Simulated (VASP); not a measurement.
SrHfO₃ (space group I4/mcm, No. 140): a cell listed in the Materials Project, as set up for an electronic-structure calculation.

```
Hf Sr O
1.0
     5.72798    0.00000    0.00000
     0.00000    5.72798    0.00000
     0.00000    0.00000    8.26587
Hf Sr O
4 4 12
Direct
  0.00000 0.00000 0.00000
  0.50000 0.50000 0.00000
  0.50000 0.50000 0.50000
  0.00000 0.00000 0.50000
  0.00000 0.50000 0.25000
  0.50000 0.00000 0.25000
  0.50000 0.00000 0.75000
  0.00000 0.50000 0.75000
  0.00000 0.00000 0.25000
  0.50000 0.50000 0.25000
  0.80159 0.30159 0.00000
  0.69841 0.80159 0.00000
  0.30159 0.19841 0.00000
  0.19841 0.69841 0.00000
  0.50000 0.50000 0.75000
  0.00000 0.00000 0.75000
  0.30159 0.80159 0.50000
  0.19841 0.30159 0.50000
  0.80159 0.69841 0.50000
  0.69841 0.19841 0.50000
```

Analyse the octahedral framework, with x, y, z the pseudocubic axes in the order of the Glazer symbol.

Hf at the centres, O at the shared corners, Sr in the cavities: a perovskite-type framework of corner-sharing octahedra.

About x: no tilt; about y: no tilt; about z: out of phase, 11.7°. Glazer symbol a⁰a⁰c⁻ (angles are the components of the best-fitting rigid rotation, averaged over the octahedra).

Hf–O–Hf angles along x: 156.7°; along y: 156.7°; along z: 180.0°.

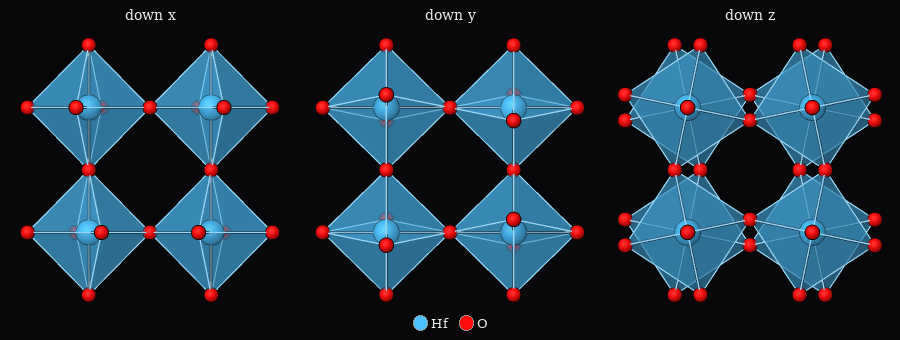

Blocks of 2 × 2 × 2 octahedra, seen down the three pseudocubic axes x, y and z (centre-to-centre directions). The cavity atoms are not drawn.

The PBE single point behind this (10 atoms in its input) took 4.9 min (wall time) on one MPI rank of Intel Xeon Platinum 8488C (Sapphire Rapids). The command was `mpirun -np 1 vasp_std > vasp.out`. The host was shared with other jobs.
